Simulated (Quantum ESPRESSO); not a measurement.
# CaS (Oldhamite) (Fm-3m) in Quantum ESPRESSO: a series of runs

One crystal, CaS (Oldhamite), is run at these levels: PBEsol, LDA; tasks: band structure, single point, equation of state.

All numbers are computed with Quantum ESPRESSO 7.5; they aren't measurements. Logs are shortened: lines on timing, memory, paths and dates and some standing lists are left out, and cuts for length are marked.

## Step 1: The crystal as given

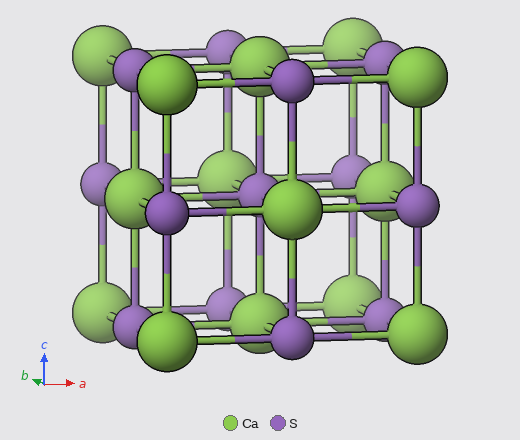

The structure, seen slightly off an axis (calcium green, sulfur purple).

## Step 2: Band structure, PBEsol

pw.in reads:

```
&CONTROL
  calculation = 'scf'
  prefix = 'pwscf'
  outdir = './tmp'
  pseudo_dir = './pseudo'
  tprnfor = .true.
  tstress = .true.
  disk_io = 'low'
/
&SYSTEM
  ibrav = 0
  nat = 2
  ntyp = 2
  ecutwfc = 45
  ecutrho = 360
  nbnd = 14
  occupations = 'smearing'
  smearing = 'fd'
  degauss = 0.00367493
/
&ELECTRONS
  conv_thr = 4d-10
  electron_maxstep = 120
  mixing_beta = 0.5
/
ATOMIC_SPECIES
Ca    40.0780 ca_pbesol_v1.uspp.F.UPF
S     32.0600 s_pbesol_v1.4.uspp.F.UPF
CELL_PARAMETERS angstrom
   0.0000000000    2.8430000000    2.8430000000
   2.8430000000    0.0000000000    2.8430000000
   2.8430000000    2.8430000000    0.0000000000
ATOMIC_POSITIONS crystal
Ca     0.0000000000    0.0000000000    0.0000000000
S      0.5000000000    0.5000000000    0.5000000000
K_POINTS automatic
8 8 8 0 0 0
```

bands.in reads:

```
&CONTROL
  calculation = 'bands'
  prefix = 'pwscf'
  outdir = './tmp'
  pseudo_dir = './pseudo'
  disk_io = 'low'
  verbosity = 'high'
/
&SYSTEM
  ibrav = 0
  nat = 2
  ntyp = 2
  ecutwfc = 45
  ecutrho = 360
  nbnd = 14
  occupations = 'smearing'
  smearing = 'fd'
  degauss = 0.00367493
/
&ELECTRONS
  conv_thr = 1d-08
  electron_maxstep = 120
  mixing_beta = 0.5
  diago_full_acc = .true.
  startingwfc = 'random'
/
ATOMIC_SPECIES
Ca    40.0780 ca_pbesol_v1.uspp.F.UPF
S     32.0600 s_pbesol_v1.4.uspp.F.UPF
CELL_PARAMETERS angstrom
   0.0000000000    2.8430000000    2.8430000000
   2.8430000000    0.0000000000    2.8430000000
   2.8430000000    2.8430000000    0.0000000000
ATOMIC_POSITIONS crystal
Ca     0.0000000000    0.0000000000    0.0000000000
S      0.5000000000    0.5000000000    0.5000000000
K_POINTS crystal
60
 0.0000000000  0.0000000000  0.0000000000 1
 0.0625000000  0.0000000000  0.0625000000 1
 0.1250000000  0.0000000000  0.1250000000 1
 0.1875000000  0.0000000000  0.1875000000 1
 0.2500000000  0.0000000000  0.2500000000 1
 0.3125000000  0.0000000000  0.3125000000 1
 0.3750000000  0.0000000000  0.3750000000 1
 0.4375000000  0.0000000000  0.4375000000 1
 0.5000000000  0.0000000000  0.5000000000 1
 0.5000000000  0.0625000000  0.5625000000 1
 0.5000000000  0.1250000000  0.6250000000 1
 0.5000000000  0.1875000000  0.6875000000 1
 0.5000000000  0.2500000000  0.7500000000 1
 0.4375000000  0.3125000000  0.7500000000 1
 0.3750000000  0.3750000000  0.7500000000 1
 0.3375000000  0.3375000000  0.6750000000 1
 0.3000000000  0.3000000000  0.6000000000 1
 0.2625000000  0.2625000000  0.5250000000 1
 0.2250000000  0.2250000000  0.4500000000 1
 0.1875000000  0.1875000000  0.3750000000 1
 0.1500000000  0.1500000000  0.3000000000 1
 0.1125000000  0.1125000000  0.2250000000 1
 0.0750000000  0.0750000000  0.1500000000 1
 0.0375000000  0.0375000000  0.0750000000 1
 0.0000000000  0.0000000000  0.0000000000 1
 0.0625000000  0.0625000000  0.0625000000 1
 0.1250000000  0.1250000000  0.1250000000 1
 0.1875000000  0.1875000000  0.1875000000 1
 0.2500000000  0.2500000000  0.2500000000 1
 0.3125000000  0.3125000000  0.3125000000 1
 0.3750000000  0.3750000000  0.3750000000 1
 0.4375000000  0.4375000000  0.4375000000 1
 0.5000000000  0.5000000000  0.5000000000 1
 0.5250000000  0.4500000000  0.5250000000 1
 0.5500000000  0.4000000000  0.5500000000 1
 0.5750000000  0.3500000000  0.5750000000 1
 0.6000000000  0.3000000000  0.6000000000 1
 0.6250000000  0.2500000000  0.6250000000 1
 0.5833333333  0.2500000000  0.6666666667 1
 0.5416666667  0.2500000000  0.7083333333 1
 0.5000000000  0.2500000000  0.7500000000 1
 0.5000000000  0.2857142857  0.7142857143 1
 0.5000000000  0.3214285714  0.6785714286 1
 0.5000000000  0.3571428571  0.6428571429 1
 0.5000000000  0.3928571429  0.6071428571 1
 0.5000000000  0.4285714286  0.5714285714 1
 0.5000000000  0.4642857143  0.5357142857 1
 0.5000000000  0.5000000000  0.5000000000 1
 0.4821428571  0.4821428571  0.5357142857 1
 0.4642857143  0.4642857143  0.5714285714 1
 0.4464285714  0.4464285714  0.6071428571 1
 0.4285714286  0.4285714286  0.6428571429 1
 0.4107142857  0.4107142857  0.6785714286 1
 0.3928571429  0.3928571429  0.7142857143 1
 0.3750000000  0.3750000000  0.7500000000 1
 0.6250000000  0.2500000000  0.6250000000 1
 0.5937500000  0.1875000000  0.5937500000 1
 0.5625000000  0.1250000000  0.5625000000 1
 0.5312500000  0.0625000000  0.5312500000 1
 0.5000000000  0.0000000000  0.5000000000 1
```

Potentials or basis: GBRV 1.5 PBEsol.

On the command line:

```bash
> OMP_NUM_THREADS=1 mpirun -n 2 pw.x -nk 2 -in pw.in > pw.out
> OMP_NUM_THREADS=1 mpirun -n 2 pw.x -nk 2 -in bands.in > bands.out
```

pw.out:

```text
This program is part of the open-source Quantum ESPRESSO suite
     for quantum simulation of materials; please cite
[... 13 lines left out ...]
     --------------------
     sticks:   dense  smooth     PW     G-vecs:    dense   smooth      PW
     Sum        1417     721    211                35749    12627    2109

     Using Slab Decomposition

     bravais-lattice index     =            0
     lattice parameter (alat)  =       7.5979  a.u.
     unit-cell volume          =     310.1396 (a.u.)^3
     number of atoms/cell      =            2
     number of atomic types    =            2
     number of electrons       =        16.00
     number of Kohn-Sham states=           14
     kinetic-energy cutoff     =      45.0000  Ry
     charge density cutoff     =     360.0000  Ry
     scf convergence threshold =      4.0E-10
     mixing beta               =       0.5000
     number of iterations used =            8  plain     mixing
     Exchange-correlation= SLA  PW   PSX  PSC
                           (   1   4  10   8   0   0   0)

     celldm(1)=   7.597850  celldm(2)=   0.000000  celldm(3)=   0.000000
     celldm(4)=   0.000000  celldm(5)=   0.000000  celldm(6)=   0.000000

     crystal axes: (cart. coord. in units of alat)
               a(1) = (   0.000000   0.707107   0.707107 )
               a(2) = (   0.707107   0.000000   0.707107 )
               a(3) = (   0.707107   0.707107   0.000000 )

     reciprocal axes: (cart. coord. in units 2 pi/alat)
               b(1) = ( -0.707107  0.707107  0.707107 )
               b(2) = (  0.707107 -0.707107  0.707107 )
               b(3) = (  0.707107  0.707107 -0.707107 )

     PseudoPot. # 1 for Ca read from file:
     ca_pbesol_v1.uspp.F.UPF
     Pseudo is Ultrasoft + core correction, Zval = 10.0
     Generated by new atomic code, or converted to UPF format
     Using radial grid of  845 points,  6 beta functions with:
                l(1) =   0
                l(2) =   0
                l(3) =   1
                l(4) =   1
                l(5) =   2
                l(6) =   2
     Q(r) pseudized with  8 coefficients,  rinner =    1.500   1.500   1.500
                                                       1.500   1.500

     PseudoPot. # 2 for S  read from file:
     s_pbesol_v1.4.uspp.F.UPF
     Pseudo is Ultrasoft + core correction, Zval =  6.0
     Generated by new atomic code, or converted to UPF format
     Using radial grid of  907 points,  6 beta functions with:
                l(1) =   0
                l(2) =   0
                l(3) =   1
                l(4) =   1
                l(5) =   2
                l(6) =   2
     Q(r) pseudized with  8 coefficients,  rinner =    1.300   1.300   1.300
                                                       1.300   1.300

     atomic species   valence    mass     pseudopotential
     Ca               10.00    40.07800     Ca( 1.00)
     S                 6.00    32.06000     S ( 1.00)

     48 Sym. Ops., with inversion, found

   Cartesian axes

     site n.     atom                  positions (alat units)
         1        Ca     tau(   1) = (   0.0000000   0.0000000   0.0000000  )
         2        S      tau(   2) = (   0.7071068   0.7071068   0.7071068  )

     number of k points=    29  Fermi-Dirac smearing, width (Ry)=  0.0037
                       cart. coord. in units 2pi/alat
        k(    1) = (   0.0000000   0.0000000   0.0000000), wk =   0.0039062
        k(    2) = (   0.0883883   0.0883883  -0.0883883), wk =   0.0312500
        k(    3) = (   0.1767767   0.1767767  -0.1767767), wk =   0.0312500
        k(    4) = (   0.2651650   0.2651650  -0.2651650), wk =   0.0312500
        k(    5) = (  -0.3535534  -0.3535534   0.3535534), wk =   0.0156250
        k(    6) = (   0.1767767   0.0000000   0.0000000), wk =   0.0234375
[... 21 lines left out ...]
        k(   28) = (  -0.7071068   0.1767767  -0.0000000), wk =   0.0468750
        k(   29) = (  -0.7071068   0.3535534   0.0000000), wk =   0.0234375

     Dense  grid:    35749 G-vectors     FFT dimensions: (  45,  45,  45)

     Smooth grid:    12627 G-vectors     FFT dimensions: (  36,  36,  36)

     Initial potential from superposition of free atoms

     starting charge      15.9948, renormalised to      16.0000
     Starting wfcs are   14 randomized atomic wfcs

     Self-consistent Calculation

     iteration #  1     ecut=    45.00 Ry     beta= 0.50
     Davidson diagonalization with overlap
     ethr =  1.00E-02,  avg # of iterations =  3.7

     Threshold (ethr) on eigenvalues was too large:
     Diagonalizing with lowered threshold

     Davidson diagonalization with overlap
     ethr =  4.15E-04,  avg # of iterations =  2.4

     total energy              =     -99.16545201 Ry
     estimated scf accuracy    <       0.06310219 Ry

     iteration #  2     ecut=    45.00 Ry     beta= 0.50
     Davidson diagonalization with overlap
     ethr =  3.94E-04,  avg # of iterations =  2.0
[... 43 lines left out ...]
     total energy              =     -99.17979644 Ry
     estimated scf accuracy    <          4.4E-09 Ry

     iteration #  9     ecut=    45.00 Ry     beta= 0.50
     Davidson diagonalization with overlap
     ethr =  2.77E-11,  avg # of iterations =  2.1

     End of self-consistent calculation

          k = 0.0000 0.0000 0.0000 (  1591 PWs)   bands (ev):

   -33.0018 -14.0609 -14.0609 -14.0609  -5.3435   5.9952   5.9952   5.9952
     9.9977  10.0839  10.0839  10.0839  10.7110  10.7110

          k = 0.0884 0.0884-0.0884 (  1564 PWs)   bands (ev):

   -33.0000 -14.0875 -14.0629 -14.0629  -5.2326   5.3113   5.7642   5.7642
    10.0580  10.3172  10.3172  10.8027  11.1253  11.1253
[... 83 lines left out ...]
   -32.9865 -14.1836 -14.1206 -14.1066  -4.6743   3.6850   4.8178   5.1142
     8.6948  11.8120  12.3379  12.6191  12.6909  12.8482

          k = 0.0000-0.5303 0.5303 (  1580 PWs)   bands (ev):

   -32.9862 -14.1679 -14.1533 -14.0988  -4.5962   3.9069   4.0769   4.9533
     9.5742  12.2764  12.3893  12.4177  12.5792  13.4164

          k =-0.7071 0.0000 0.0000 (  1588 PWs)   bands (ev):

   -32.9859 -14.1903 -14.1121 -14.1121  -4.7018   3.6639   5.1712   5.1712
     8.2259  11.5804  11.9017  12.7771  12.7910  12.7910

          k = 0.3536 0.1768 0.0000 (  1576 PWs)   bands (ev):

   -32.9926 -14.1607 -14.0959 -14.0758  -4.8162   3.7956   5.1238   5.1269
     9.7080  11.2418  11.6780  11.8153  12.3626  14.0344

          k =-0.2652-0.4419 0.6187 (  1583 PWs)   bands (ev):
[... 16 lines left out ...]
   -32.9864 -14.1753 -14.1373 -14.1056  -4.5887   3.7724   4.2996   4.7612
     9.9680  11.6431  12.1730  12.6076  12.7027  14.0997

          k = 0.0000-0.3536 0.5303 (  1576 PWs)   bands (ev):

   -32.9870 -14.1759 -14.1417 -14.0957  -4.5704   3.6555   4.2758   4.7454
    10.8763  10.9980  12.0238  12.4929  13.0330  14.6213

          k =-0.7071 0.1768-0.0000 (  1598 PWs)   bands (ev):

   -32.9859 -14.1788 -14.1236 -14.1175  -4.6425   3.7870   4.7637   4.7646
     9.0517  11.7802  12.2892  12.5630  12.7955  13.0547

          k =-0.7071 0.3536 0.0000 (  1604 PWs)   bands (ev):

   -32.9859 -14.1512 -14.1512 -14.1228  -4.5816   4.1662   4.1662   4.4112
    10.7511  10.7511  11.9412  12.4208  12.8000  15.2980

     the Fermi energy is     6.9395 ev

!    total energy              =     -99.17979644 Ry
     estimated scf accuracy    <          2.4E-12 Ry
     smearing contrib. (-TS)   =      -0.00000000 Ry
     internal energy E=F+TS    =     -99.17979644 Ry

     The total energy is F=E-TS. E is the sum of the following terms:
     one-electron contribution =     -27.58837786 Ry
     hartree contribution      =      18.83917500 Ry
     xc contribution           =     -20.22953266 Ry
     ewald contribution        =     -70.20106092 Ry

     convergence has been achieved in   9 iterations

     Forces acting on atoms (cartesian axes, Ry/au):

     atom    1 type  1   force =    -0.00000000    0.00000000    0.00000000
     atom    2 type  2   force =     0.00000000   -0.00000000   -0.00000000

     Total force =     0.000000     Total SCF correction =     0.000000

     Computing stress (Cartesian axis) and pressure

          total   stress  (Ry/bohr**3)                   (kbar)     P=      -16.84
  -0.00011446   0.00000000   0.00000000          -16.84        0.00        0.00
   0.00000000  -0.00011446   0.00000000            0.00      -16.84        0.00
   0.00000000   0.00000000  -0.00011446            0.00        0.00      -16.84

=------------------------------------------------------------------------------=
   JOB DONE.
=------------------------------------------------------------------------------=
```

Wall time 27 s (2 MPI ranks of Arm Neoverse V2, shared host); peak memory 0.22 GiB.

What came out:

| Quantity | Value |
| --- | --- |
| Free energy | -1349.4099 eV |
| Pressure | -1.7 GPa |
| Band gap on the k mesh | 2.23 eV, indirect (least direct gap 3.05 eV) |
| Band gap along the path | 2.23 eV, indirect (least direct gap 3.05 eV) |

Levels at the corners of the path, in eV from the valence-band top:
| point | band 4 | band 5 | band 6 | band 7 | band 8 | band 9 | band 10 | band 11 | band 12 | band 13 |
| --- | --- | --- | --- | --- | --- | --- | --- | --- | --- | --- |
| Γ | -20.06 | -11.34 | 0.00 | 0.00 | 0.00 | 4.00 | 4.09 | 4.09 | 4.09 | 4.72 |
| X | -20.11 | -10.70 | -2.33 | -0.82 | -0.82 | 2.23 | 5.59 | 5.91 | 6.78 | 6.80 |
| W | -20.12 | -10.58 | -1.83 | -1.83 | -1.58 | 4.76 | 4.76 | 5.95 | 6.43 | 6.80 |
| K | -20.09 | -10.59 | -2.09 | -1.92 | -1.04 | 3.58 | 6.28 | 6.39 | 6.42 | 6.58 |
| Γ | -20.06 | -11.34 | 0.00 | 0.00 | 0.00 | 4.00 | 4.09 | 4.09 | 4.09 | 4.72 |
| L | -20.07 | -10.50 | -3.17 | -1.18 | -1.18 | 5.06 | 6.04 | 6.18 | 6.18 | 8.19 |
| U | -20.09 | -10.59 | -2.09 | -1.92 | -1.04 | 3.58 | 6.28 | 6.39 | 6.42 | 6.58 |
| W | -20.12 | -10.58 | -1.83 | -1.83 | -1.58 | 4.76 | 4.76 | 5.95 | 6.43 | 6.80 |
| L | -20.07 | -10.50 | -3.17 | -1.18 | -1.18 | 5.06 | 6.04 | 6.18 | 6.18 | 8.19 |
| K | -20.09 | -10.59 | -2.09 | -1.92 | -1.04 | 3.58 | 6.28 | 6.39 | 6.42 | 6.58 |
| U | -20.09 | -10.59 | -2.09 | -1.92 | -1.04 | 3.58 | 6.28 | 6.39 | 6.42 | 6.58 |
| X | -20.11 | -10.70 | -2.33 | -0.82 | -0.82 | 2.23 | 5.59 | 5.91 | 6.78 | 6.80 |

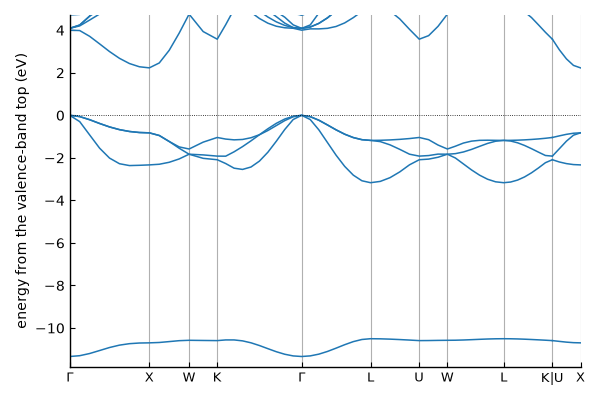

Bands along the path. Deeper bands lie below the picture.

## Step 3: Single point, LDA, 21.60 Å³/atom

pw.in reads:

```
&CONTROL
  calculation = 'scf'
  prefix = 'pwscf'
  outdir = './tmp'
  pseudo_dir = './pseudo'
  tstress = .true.
  disk_io = 'nowf'
/
&SYSTEM
  ibrav = 0
  nat = 2
  ntyp = 2
  ecutwfc = 45
  ecutrho = 360
  nbnd = 14
  occupations = 'smearing'
  smearing = 'fd'
  degauss = 0.00367493
/
&ELECTRONS
  conv_thr = 4d-10
  electron_maxstep = 120
  mixing_beta = 0.5
/
ATOMIC_SPECIES
Ca    40.0780 ca_lda_v1.uspp.F.UPF
S     32.0600 s_lda_v1.4.uspp.F.UPF
CELL_PARAMETERS angstrom
   0.0000000000    2.7849633071    2.7849633071
   2.7849633071    0.0000000000    2.7849633071
   2.7849633071    2.7849633071    0.0000000000
ATOMIC_POSITIONS crystal
Ca     0.0000000000    0.0000000000    0.0000000000
S      0.5000000000    0.5000000000    0.5000000000
K_POINTS automatic
8 8 8 0 0 0
```

Potentials or basis: GBRV 1.5 LDA.

On the command line:

```bash
> OMP_NUM_THREADS=1 mpirun -n 2 pw.x -nk 2 -in pw.in > pw.out
```

It took 7 s on 2 MPI ranks of Arm Neoverse V2, shared host; peak memory 0.22 GiB.

The run converged. Its results:

```yaml
Free_energy: -1351.5008 eV
Pressure: -0.3 GPa
Band_gap_on_the_k_mesh: 1.98 eV, indirect (least direct gap 2.85 eV)
```

## Step 4: Single point, LDA, 22.06 Å³/atom

pw.in: that of step 3 with these lines changed.

```diff
@@ -28,5 +28,5 @@
 CELL_PARAMETERS angstrom
-   0.0000000000    2.7849633071    2.7849633071
-   2.7849633071    0.0000000000    2.7849633071
-   2.7849633071    2.7849633071    0.0000000000
+   0.0000000000    2.8045763709    2.8045763709
+   2.8045763709    0.0000000000    2.8045763709
+   2.8045763709    2.8045763709    0.0000000000
 ATOMIC_POSITIONS crystal
```

On the command line:

```bash
> OMP_NUM_THREADS=1 mpirun -n 2 pw.x -nk 2 -in pw.in > pw.out
```

Run time: 9.6 s. Hardware: 2 MPI ranks of Arm Neoverse V2, shared host; peak memory 0.22 GiB.

It converged, with:

```
Free energy            : -1351.4957 eV
Pressure               : -1.6 GPa
Band gap on the k mesh : 2.04 eV, indirect (least direct gap 2.89 eV)
```

## Step 5: Single point, LDA, 22.52 Å³/atom

pw.in: that of step 4 with these lines changed.

```diff
@@ -28,5 +28,5 @@
 CELL_PARAMETERS angstrom
-   0.0000000000    2.8045763709    2.8045763709
-   2.8045763709    0.0000000000    2.8045763709
-   2.8045763709    2.8045763709    0.0000000000
+   0.0000000000    2.8239188882    2.8239188882
+   2.8239188882    0.0000000000    2.8239188882
+   2.8239188882    2.8239188882    0.0000000000
 ATOMIC_POSITIONS crystal
```

On the command line:

```bash
> OMP_NUM_THREADS=1 mpirun -n 2 pw.x -nk 2 -in pw.in > pw.out
```

Wall time 10 s (2 MPI ranks of Arm Neoverse V2, shared host); peak memory 0.22 GiB.

It converged, with:

```
Free energy            : -1351.4832 eV
Pressure               : -2.8 GPa
Band gap on the k mesh : 2.09 eV, indirect (least direct gap 2.93 eV)
```

## Step 6: Single point, LDA, 22.98 Å³/atom

pw.in: that of step 5 with these lines changed.

```diff
@@ -28,5 +28,5 @@
 CELL_PARAMETERS angstrom
-   0.0000000000    2.8239188882    2.8239188882
-   2.8239188882    0.0000000000    2.8239188882
-   2.8239188882    2.8239188882    0.0000000000
+   0.0000000000    2.8430000000    2.8430000000
+   2.8430000000    0.0000000000    2.8430000000
+   2.8430000000    2.8430000000    0.0000000000
 ATOMIC_POSITIONS crystal
```

Potentials or basis: GBRV 1.5 LDA.

On the command line:

```bash
> OMP_NUM_THREADS=1 mpirun -n 2 pw.x -nk 2 -in pw.in > pw.out
```

It took 10 s on 2 MPI ranks of Arm Neoverse V2, shared host; peak memory 0.22 GiB.

Results (log left out):

| Property | Result |
| --- | --- |
| Free energy | -1351.4642 eV |
| Pressure | -3.9 GPa |
| Band gap on the k mesh | 2.14 eV, indirect (least direct gap 2.97 eV) |

## Step 7: Single point, LDA, 23.44 Å³/atom

pw.in: that of step 6 with these lines changed.

```diff
@@ -28,5 +28,5 @@
 CELL_PARAMETERS angstrom
-   0.0000000000    2.8430000000    2.8430000000
-   2.8430000000    0.0000000000    2.8430000000
-   2.8430000000    2.8430000000    0.0000000000
+   0.0000000000    2.8618283633    2.8618283633
+   2.8618283633    0.0000000000    2.8618283633
+   2.8618283633    2.8618283633    0.0000000000
 ATOMIC_POSITIONS crystal
```

On the command line:

```bash
> OMP_NUM_THREADS=1 mpirun -n 2 pw.x -nk 2 -in pw.in > pw.out
```

Run time: 11 s. Hardware: 2 MPI ranks of Arm Neoverse V2, shared host; peak memory 0.24 GiB.

It converged, with:

```yaml
Free_energy: -1351.4392 eV
Pressure: -4.8 GPa
Band_gap_on_the_k_mesh: 2.19 eV, indirect (least direct gap 3.00 eV)
```

## Step 8: Single point, LDA, 23.90 Å³/atom

pw.in: that of step 7 with these lines changed.

```diff
@@ -28,5 +28,5 @@
 CELL_PARAMETERS angstrom
-   0.0000000000    2.8618283633    2.8618283633
-   2.8618283633    0.0000000000    2.8618283633
-   2.8618283633    2.8618283633    0.0000000000
+   0.0000000000    2.8804121851    2.8804121851
+   2.8804121851    0.0000000000    2.8804121851
+   2.8804121851    2.8804121851    0.0000000000
 ATOMIC_POSITIONS crystal
```

On the command line:

```bash
> OMP_NUM_THREADS=1 mpirun -n 2 pw.x -nk 2 -in pw.in > pw.out
```

Run time: 11 s. Hardware: 2 MPI ranks of Arm Neoverse V2, shared host; peak memory 0.24 GiB.

It converged, with:

| Property | Result |
| --- | --- |
| Free energy | -1351.4090 eV |
| Pressure | -5.7 GPa |
| Band gap on the k mesh | 2.23 eV, indirect (least direct gap 3.02 eV) |

(Part 1 of 2 ends here.)
